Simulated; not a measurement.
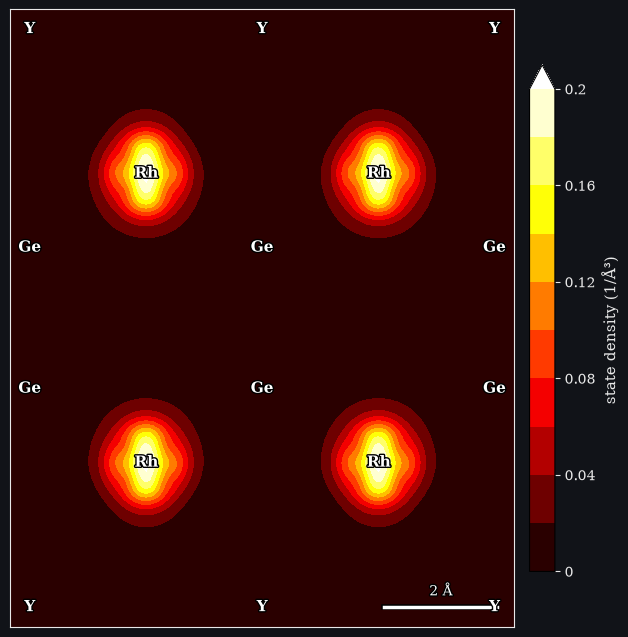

YGe$_{2}$Rh$_{2}$. Density of the Kohn–Sham states from −4.2 to −2.1 eV about the Fermi level (the middle third of the occupied valence band), scaled to one electron a cell: a map on the (010) plane of the conventional cell.

Space group I4/mmm; the calculation finds a residual pressure of about 5 GPa at this fixed cell.

Computed with DFT PBE, scalar-relativistic, plane waves, PAW.

The plotted fields are those of the smooth pseudo-waves, so they aren't physical inside the PAW spheres.

Which atoms and orbitals make up these states?

Answer. Projected on a minimal set of atomic orbitals (Löwdin), they are Rh 4d (75 %) and Ge 4p (15 %).
In space (atomic cells sized by Bader volumes) the density divides as Rh about 75 %, Ge about 20 % and Y little.

Run times: of two timed runs behind this (inputs of 5 atoms), the shorter took 30 s of wall time and the longer 57 s, on 2 threads of Arm Neoverse N1. The hosts were shared with other jobs. The program was a development build.
